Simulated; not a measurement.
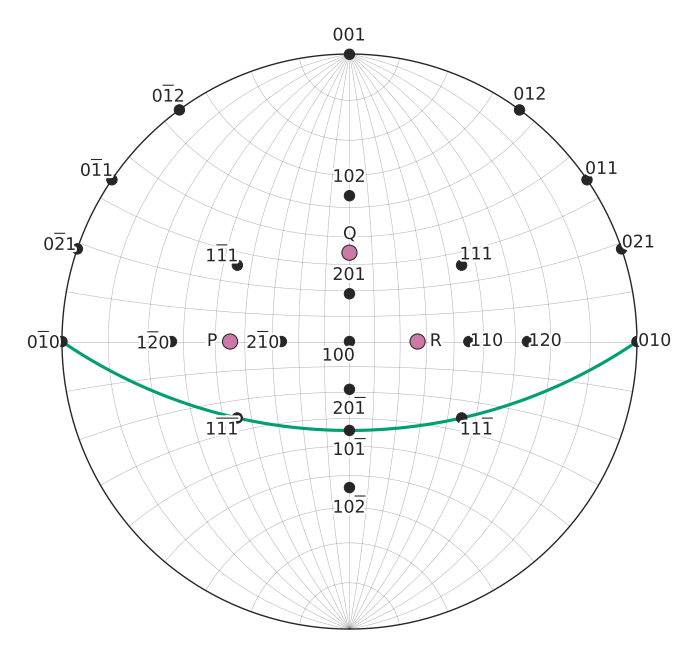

Crystal: WO₃, the geometry relaxed with DFT PBE, scalar-relativistic, plane waves, PAW. Stereographic projection of plane normals (upper hemisphere) centred on (1 0 0). Symmetry computed with spglib at a tolerance of 0.002 Å; standard conventional cell.

a = 5.383 Å, b = 5.363 Å, c = 7.874 Å, α = 90.00°, β = 90.05°, γ = 90.00°.

**Index the poles marked P, Q, R.**

P is (1 −1 0), 45.1° from the centre; Q is (1 0 1), 34.3° from the centre; R is (2 1 0), 26.7° from the centre.

**Which zone does the coloured great circle trace?**

The zone [1 0 1]: its poles satisfy h + l = 0.

**What is the angle between the normals of (0 0 1) and (2 0 −1), and what are their d_hkl = 1/|g|?**

108.8°; d = 7.874 Å and 2.547 Å.

Time and hardware: the PBE cell relaxation behind this (16 atoms in its input) needed 2.1 min on 4 threads of Intel Xeon 6975P-C (Granite Rapids), with a peak memory of 1.2 GiB. The host was shared, and the program was a development build.
